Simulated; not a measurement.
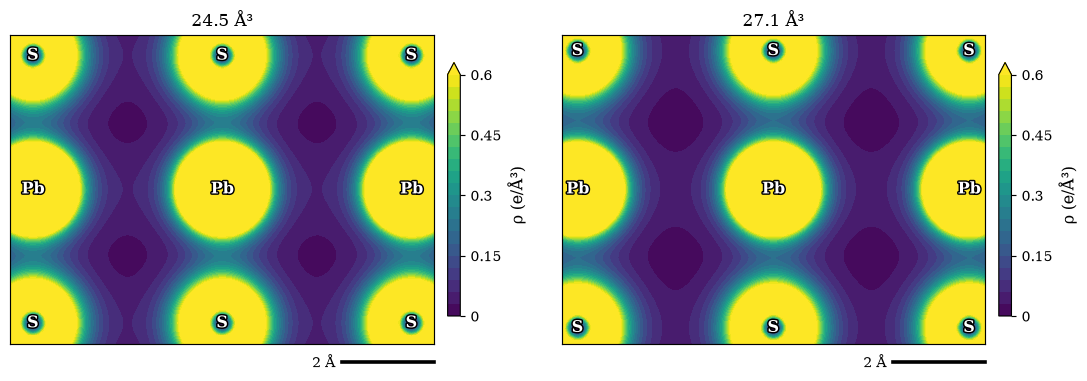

PbS. The valence electron density of cells scaled evenly to different volumes (given per atom above each panel), on the (101̄) plane of each (indices in the axes of the cell below), at one length scale and on one colour scale.

The calculation used Kohn-Sham DFT of a periodic cell, PBEsol, built-in PAW.

The largest cell:

```yaml
crystal:
  lattice:
    - [0.00000, 3.00478, 3.00478]
    - [3.00478, 0.00000, 3.00478]
    - [3.00478, 3.00478, 0.00000]
  atoms:
    - { symbol: Pb, position: [0.00000, 0.00000, 0.00000] }
    - { symbol: S, position: [0.50000, 0.50000, 0.50000] }
```

| volume (Å³/atom) | Pb–S contact in the plane (Å) | ρ at its midpoint (e/Å³) | pressure (GPa) | 
| --- | --- | --- | --- |
| 24.52 | 2.905 | 0.249 | 3.0 | 
| 26.61 | 2.985 | ? | ? | 
| 27.13 | 3.005 | 0.210 | −2.9 | 

**Estimate the missing row, and compare with the calculation.**

Over the known rows ln ρ falls by 1.70 per Å of Pb–S distance (the line through the two), which gives 0.217 e/Å³ at 2.985 Å; the calculation gives 0.217 e/Å³. For the pressure, a straight line in volume between the neighbouring rows gives −1.7 GPa; the calculation gives −1.9.

Time and hardware: 3 timed runs behind this (PBEsol single point; inputs of 2 atoms) took 1.1 s of wall time each, on 2 threads of Arm Neoverse V1. Launch command: `dft run input.yaml --threads 2 --pin off --max-ram 5120MiB --backend cpu --events-out ev --progress --plain --runs-dir out`. The hosts were shared with other jobs. The program was a development build.
